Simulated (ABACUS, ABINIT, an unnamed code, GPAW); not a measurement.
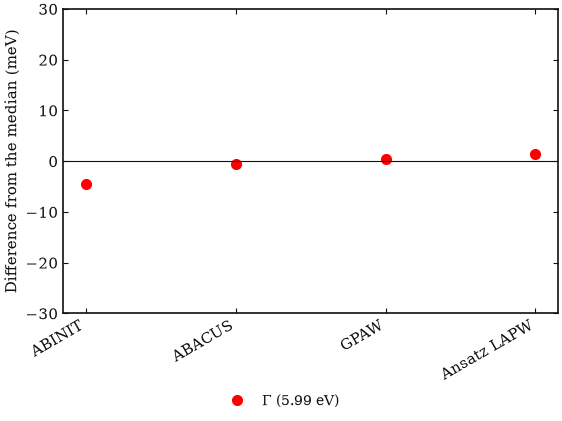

Lowest conduction level at Γ, counted from the valence-band top at Γ, for rocksalt LiCl, space group Fm-3m, 2 atoms in the primitive cell; cubic a = 5.130 Å. Four programs ran LDA (no spin polarisation, no spin-orbit coupling) on the same cell and 7×7×7 k mesh. The plot shows each result less the median of the plane-wave and all-electron runs, which the legend gives.

What spread should one expect between these programs?

Answer. The plane-wave and all-electron programs (GPAW, ABACUS, unnamed-code LAPW and ABINIT) agree within 6 meV at this point; their potentials differ as well, also in the shells treated as valence.

```
    program          kind  valence electrons  Γ (eV)
     ABINIT   plane waves                 10   5.981
     ABACUS   plane waves                 10   5.985
       GPAW   plane waves                  8   5.986
unnamed-code LAPW  all-electron                  –   5.987
```

Settings. JTH PAW LDA v2.0, 680 eV cutoff, Fermi-Dirac smearing of 0.05 eV (ABINIT 10.8.3 (patched build)). PseudoDojo NC SR 0.4.1 LDA standard, 1007 eV cutoff, Fermi-Dirac smearing of 0.05 eV (ABACUS 3.10.1). the program's PAW data sets (release 1.2.1) made for this functional, 600 eV cutoff, Fermi-Dirac smearing of 0.05 eV (GPAW 26.7.0). all-electron LAPW, Fermi-Dirac smearing of 0.05 eV (unnamed code).

LDA, GGA and most meta-GGA functionals understate gaps.

Wall-clock: LDA phonon run in the unnamed code, 8.8 s on one thread. Time covers all that its run computed. The hosts were shared, and the unnamed code was a development build.
